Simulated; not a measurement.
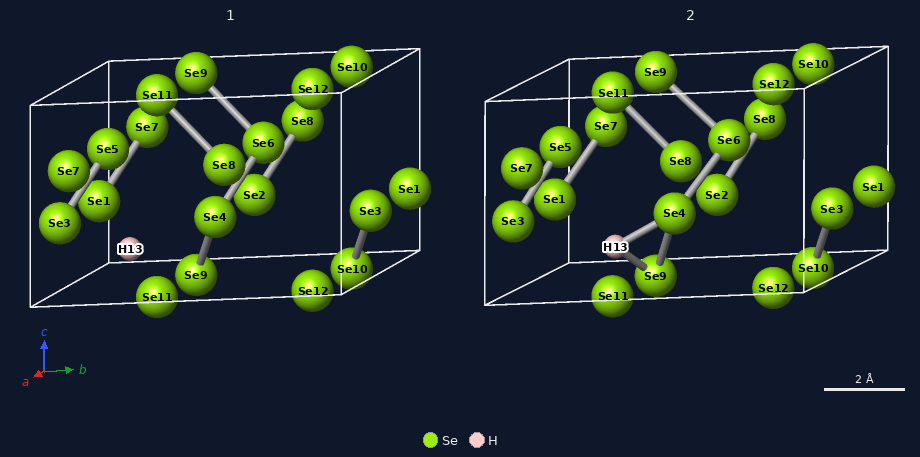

Two geometries of crystalline HSe12 (set up in C2) (coarse preliminary run), drawn at one scale. One is the start of a relaxation, the other its converged end. Style: ball-and-stick. Shown: the cell of the calculation, slightly off an axis.

Computed with DFT PBE+D3(BJ), scalar-relativistic, plane waves, PAW. (plane-wave cutoff 420 eV; k-point mesh 3 × 3 × 4; occupations gaussian; smearing width 0.1 eV; no spin polarisation; cell and atoms relaxed; force threshold 0.0325 eV/Å; at most 70 steps)

Q: Which one is relaxed?

A: Structure 2 is the relaxed one. Case: 1 H put on empty site 1 of 4 host cells, relaxed. The atom that moves furthest relative to the cell is H13 (0.69 Å along +b). Largest moves by element: H 0.69 Å, Se 0.15 Å. Cell: a 8.132 → 8.070 Å (−0.8 %), b 8.132 → 8.347 Å (+2.6 %), c 5.127 → 5.180 Å (+1.0 %), β 90.0° → 89.5°, γ 120.0° → 121.1°. Volume +1.7 %. Some distances before and after: Se4–H13 2.327 → 1.812 Å, Se4–Se6 2.442 → 2.518 Å, Se4–Se9 2.442 → 2.513 Å, Se2–Se8 2.442 → 2.480 Å. New near contacts form: Se4–H13 (2.33 → 1.81 Å), Se9–H13 (2.33 → 1.81 Å). Among the angles between lasting bonds that change: Se4–Se6–Se9 103.6° → 96.9°. The space group stays C2 (No. 5). After 8 accepted moves (11 points after the start) the energy has fallen by 21.6 meV per atom. Largest force component: 0.45 eV/Å at the start, 0.011 eV/Å at the end. Pressure: 0.41 GPa at the start and 0.03 GPa at the end. The line search rejected the trial steps at points 1, 6 of the run, counted from 0. The SCF was repeated once at an unchanged geometry on a basis and grid sized afresh for the cell, which shifted the energy by less than 0.05 meV per atom at most.

The PBE+D3(BJ) cell relaxation behind this (13 atoms in its input) needed 12 min of wall time on 2 threads of Arm Neoverse N1, with a peak memory of 0.96 GiB. Launch command: `dft run input.yaml --threads 2 --pin off --max-ram 5120MiB --backend cpu --events-out ev --progress --plain --runs-dir out`. The machine was shared, so the time is rough. The program was a development build.
